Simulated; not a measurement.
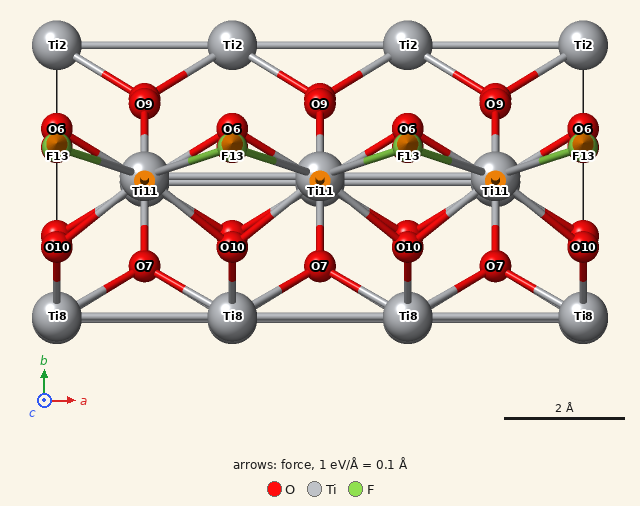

Starting geometry of a slab of composition Ti4O8F (cut from the P4_2/mnm phase) with the computed forces as orange arrows. The picture is a ball-and-stick view of the 3 × 1 repeat of the cell, outlined in the plane, without the vacuum, seen along the c axis.

Case: F put at a top O site. The slab is the (1 0 0) face of TiO2 with F on it. 6 atoms are held fixed.

Level of theory: DFT PBEsol, scalar-relativistic, plane waves, PAW. (plane-wave cutoff 420 eV; k-point mesh 9 × 6 × 1; occupations gaussian; smearing width 0.05 eV; collinear spin; dipole correction; atoms relaxed in a fixed cell; force threshold 0.03 eV/Å; at most 70 steps)

Question: What follows when this structure is relaxed?

Answer: It isn't relaxed: the largest force vector, on the F atom, is 12.57 eV/Å. The final displacements have little in common with the starting forces (cosine between the two patterns −0.06). The energy falls by 3.651 eV per cell of the calculation in 27 geometry steps. Largest force component left free by the constraints: 13 eV/Å at the start, 0.012 eV/Å at the end. The F atom moves most: 3.51 Å at 78° to the normal (−c side). Largest moves by element: F 3.51 Å, O 0.81 Å, Ti 0.10 Å. The cell doesn't change. Some distances before and after: F–Ti 4.894 → 2.120 Å, F–Ti 2.710 → 4.441 Å, F–O 1.240 → 2.893 Å, O–Ti 1.834 → 1.962 Å. New near contacts form, among them: F–Ti (4.89 → 2.12 Å). Near contacts open, among them: F–O (1.24 → 2.89 Å). Bond angles that change, for instance: Ti–O–Ti 106.5° → 97.0°. The program noted that the starting moments weren't kept. The run took 36 min on 2 threads of Arm Neoverse V2 (shared host), peak memory 1.3 GiB.

Limits of the set-up: the periodic images lie only 2.9 Å apart, so the values are limited by the cell's size.
